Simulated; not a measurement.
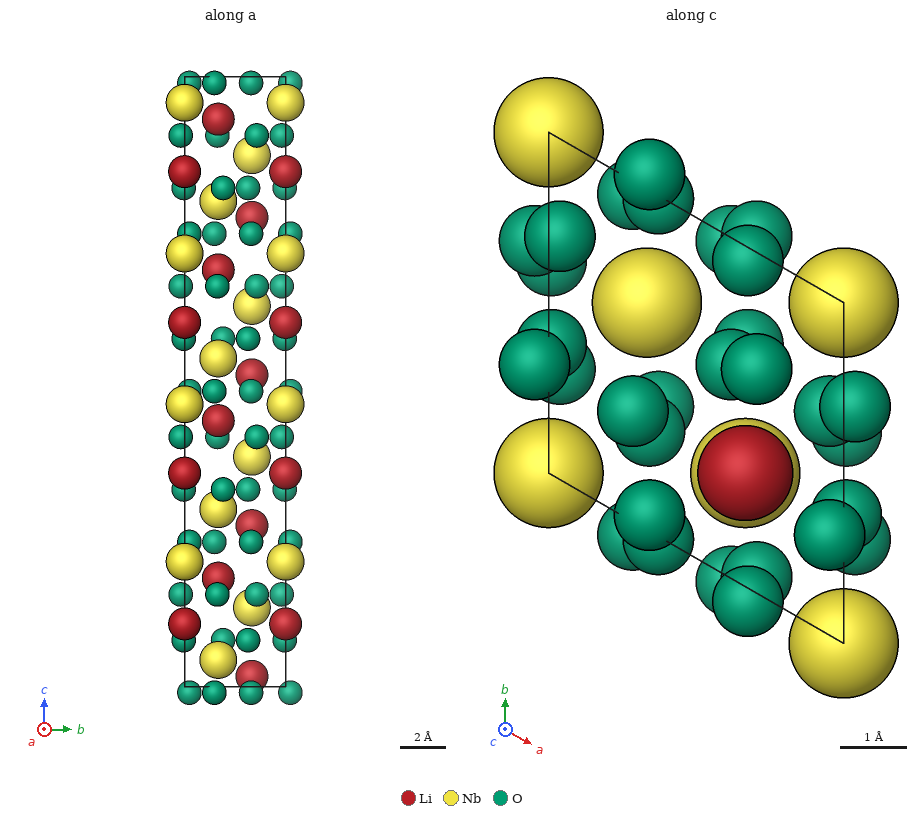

View along the a axis and along the c axis, drawn as a spheres-only model. Thin lines show the conventional unit cell, with boundary atoms drawn in all their periodic places.

LiNbO3, space group R3 (No. 146), a = 5.19 Å, b = 5.19 Å, c = 27.13 Å, α = 90.00°, β = 90.00°, γ = 120.00°.

The numbers come from DFT PBE, scalar-relativistic, plane waves, PAW, using 420 eV cutoff, k-points about 0.28 Å⁻¹ apart, Gaussian smearing of 0.05 eV, no spin polarisation.

> Does it come out as a metal, or with a gap?

An insulator at this level, with a gap of 3.32 eV on the k-mesh (the true edges may lie between mesh points, so the gap can be somewhat smaller).

> State the hydrostatic pressure.

The computed pressure is 8.4 GPa (compressed: it would expand).

Its origin is a measured structure from the Crystallography Open Database. The cell was then strained or its atoms displaced on purpose. The program was used for an electronic-structure calculation on it.

At this level of theory the run's own cell isn't at rest (compressed, at 8 GPa and force components up to 5.7 eV/Å), so its distances can differ from those at equilibrium, the more so the softer the solid.

Time and hardware: the PBE single point behind this (20 atoms in its input) took 25 s of wall time on 2 threads of Intel Xeon 6975P-C (Granite Rapids), with a peak memory of 0.85 GiB. Command: `dft run input.yaml --threads 2 --pin off --max-ram 5120MiB --backend cpu --events-out ev --progress --plain --runs-dir out`. The host was shared with other jobs. The program was a development build.
